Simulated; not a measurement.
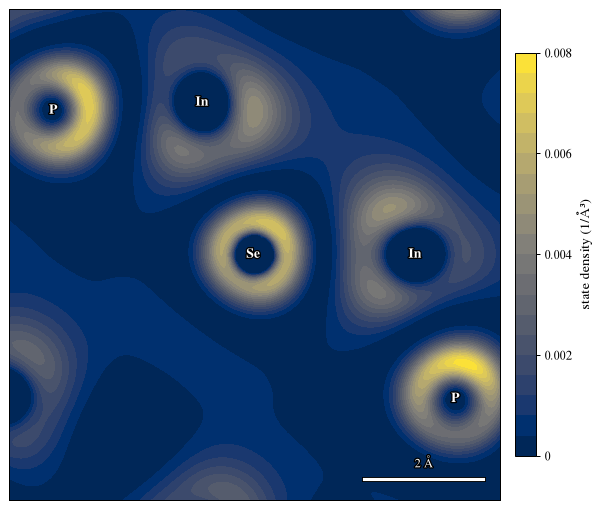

The picture shows: Se on a phosphorus site in InP (48-site supercell, relaxed). Density of the Kohn–Sham states between −0.03 and +0.03 eV from the Fermi level, scaled to one electron: a map on a plane through the defect site (centre) and two of its neighbours; periodic copies of the defect may show near the edges.

Host space group P6_3mc; k mesh 1×1×1 (Γ alone, too coarse to place levels well against the band edges), Gaussian smearing of 0.05 eV; spin-polarised. The host cell comes from a database of computed structures, not from a measurement. The defect started at one place with small seeded moments; other sites and spin states weren't tried.

These are results of DFT PBE, scalar-relativistic, plane waves, PAW, not measurements.

The plotted fields are those of the smooth pseudo-waves, so they aren't physical inside the PAW spheres.

Describe this state.

The summed density of these states is spread over much of the cell: about 15 % lies on the five atoms within 2.8 Å of the site, out of 48. Shares are sums over atomic cells sized by the Bader volumes. Projected on a minimal set of atomic orbitals, a measure other than the cells, its character is In 5s (55 %) and P 3s (40 %). The window holds 2 spin-orbitals, partly filled. The perfect supercell's gap on this k mesh is 0.6 eV (semilocal functionals narrow gaps, and a coarse mesh can miss the band edges). The defect cell has no gap at its Fermi level, and these states belong to a host band.

Timing: 4 timed runs behind this (inputs of 48 atoms) needed 7.4 s to 2.6 min of wall time each, on 8 threads of AMD EPYC 7R43 (Zen 3). Launch command: `dft run input.yaml --threads 8 --pin off --max-ram 16384MiB --backend cpu --events-out ev --progress --plain --runs-dir out`. The machines were shared, and the program was a development build.
